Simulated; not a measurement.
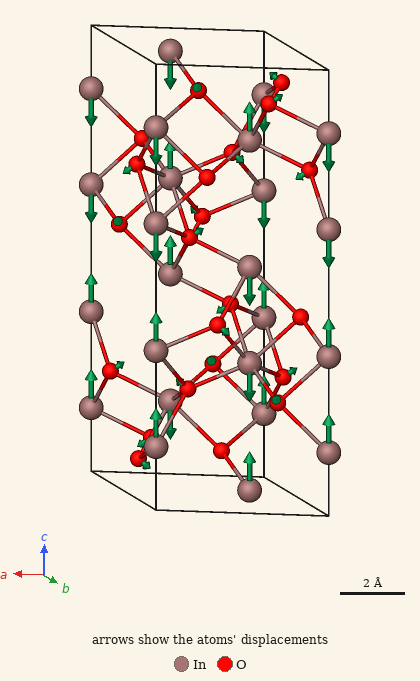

The lowest optical mode of a crystal of In$_{2}$O$_{3}$, space group R-3c (No. 167), at the zone centre. The green arrows are the displacements of the atoms (eigenvector over the root of the mass), of arbitrary overall length and sign. Style: ball-and-stick. Shown: the conventional cell (3 times the calculation's cell), from a free direction. Lengths and directions refer to the drawn axes.

Computed with DFT LDA, scalar-relativistic, plane waves, PAW.

The input:
```yaml
crystal:
  lattice:
    - [2.7308926344, 1.5766815976, 4.7907162542]
    - [-2.7308926344, 1.5766815976, 4.7907162542]
    - [0.0, -3.1533631952, 4.7907162542]
  atoms:
    - { symbol: In, position: [0.3576778379, 0.3576778379, 0.3576778379] }
    - { symbol: In, position: [0.1423221621, 0.1423221621, 0.1423221621] }
    - { symbol: In, position: [0.6423221621, 0.6423221621, 0.6423221621] }
    - { symbol: In, position: [0.8576778379, 0.8576778379, 0.8576778379] }
    - { symbol: O, position: [0.5455327428, 0.9544672572, 0.25] }
    - { symbol: O, position: [0.25, 0.5455327428, 0.9544672572] }
    - { symbol: O, position: [0.9544672572, 0.25, 0.5455327428] }
    - { symbol: O, position: [0.4544672572, 0.0455327428, 0.75] }
    - { symbol: O, position: [0.75, 0.4544672572, 0.0455327428] }
    - { symbol: O, position: [0.0455327428, 0.75, 0.4544672572] }
basis:
  ecutwfc: 420
kpoints:
  mp_grid: { grid: [6, 6, 6] }
hamiltonian:
  xc: lda
scf:
  occupations: { method: gaussian, width: 0.05 }
output:
  eigenvalues: true
phonons:
  method: fd
  supercell: [1, 1, 1]
  amplitude: 0.02
  eigenvectors: true
  dielectric: false
```

Run as
```bash
dft run input.yaml --threads 2 --pin off --max-ram 5120MiB --backend cpu --events-out ev --progress --plain --runs-dir out
```

Frequencies are those without the non-analytic (LO–TO) term.

> Is the structure stable against all modes at this point?

Yes: this softest mode has a real frequency, and so have all others here. That speaks for this wave vector alone: the rest of the zone wasn't checked in this run. This is the A₂g mode at 127 cm⁻¹, the lowest optical level, silent by symmetry (neither infrared- nor Raman-active). Atoms of one kind move against one another, with no net shift of any sublattice; the kinetic energy is shared as In 97 %, O 3 %.

Timing: a run of the LDA phonon calculation behind this took 6.9 min of wall time on 2 threads of Intel Xeon at 2.5 GHz (Skylake/Cascade Lake), with a peak memory of 0.84 GiB. The host was shared, and the program was a development build.
